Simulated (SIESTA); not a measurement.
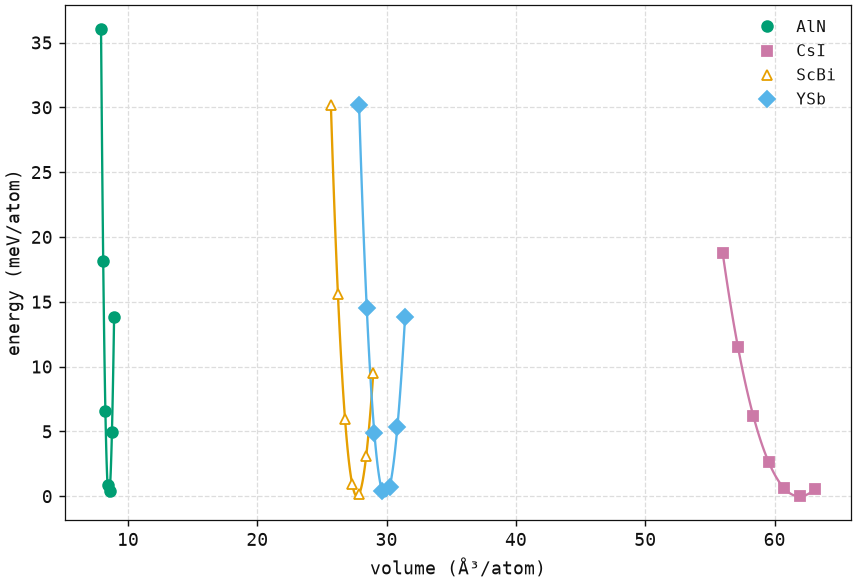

The plot gives the computed energy against volume, with one curve for each compound, for AlN, CsI, ScBi and YSb (all in space group Fm-3m (No. 225)).

Calculation (SIESTA 5.4.2): DFT in numerical atomic orbitals with pseudopotentials, no spin polarisation; energies at scaled volumes of the given cell, shape and fractions fixed, counted from the fit's minimum, third-order Birch-Murnaghan fit. Level: PBE.

```csv
setting,value
occupations,Fermi–Dirac
smearing width,0.05 eV
potentials,"PseudoDojo 0.4 standard, converted to PSML"
```

Settings that differ: AlN: k mesh 11×11×11; CsI: k mesh 6×6×6; ScBi: k mesh 8×8×8; YSb: k mesh 8×8×8.

Q: Order the curves by fitted equilibrium volume, smallest first.

A: AlN 8.518, ScBi 27.713, YSb 29.897, CsI 61.924 Å³/atom.

Q: Order the curves by fitted bulk modulus, smallest first.

A: CsI 8.5, ScBi 57.8, YSb 62.0, AlN 243.1 GPa.

Keep in mind: basis without d shell (CsI); mulliken charges of long orbitals; spin-orbit coupling left out, heavy elements (ScBi).

The computed values:

AlN:
| volume (Å³/atom) | energy (meV/atom) |
| --- | --- |
| 7.9161 | 36.07 |
| 8.0845 | 18.12 |
| 8.2530 | 6.55 |
| 8.4214 | 0.86 |
| 8.5898 | 0.44 |
| 8.7583 | 4.93 |
| 8.9267 | 13.84 |

CsI:
| volume (Å³/atom) | energy (meV/atom) |
| --- | --- |
| 55.98 | 18.80 |
| 57.17 | 11.48 |
| 58.36 | 6.18 |
| 59.55 | 2.61 |
| 60.74 | 0.62 |
| 61.93 | 0.00 |
| 63.12 | 0.59 |

ScBi:
| volume (Å³/atom) | energy (meV/atom) |
| --- | --- |
| 25.69 | 30.19 |
| 26.23 | 15.59 |
| 26.78 | 5.95 |
| 27.33 | 0.97 |
| 27.87 | 0.19 |
| 28.42 | 3.13 |
| 28.97 | 9.52 |

YSb:
| volume (Å³/atom) | energy (meV/atom) |
| --- | --- |
| 27.87 | 30.20 |
| 28.46 | 14.50 |
| 29.05 | 4.88 |
| 29.65 | 0.43 |
| 30.24 | 0.72 |
| 30.83 | 5.37 |
| 31.43 | 13.86 |

Cost: 4 timed runs behind this (PBE equation of state; inputs of 2 atoms) needed 68 s to 13 min of wall time each, on one thread of various Arm Neoverse and Intel Xeon processors. The hosts were shared with other jobs, which can slow a run.
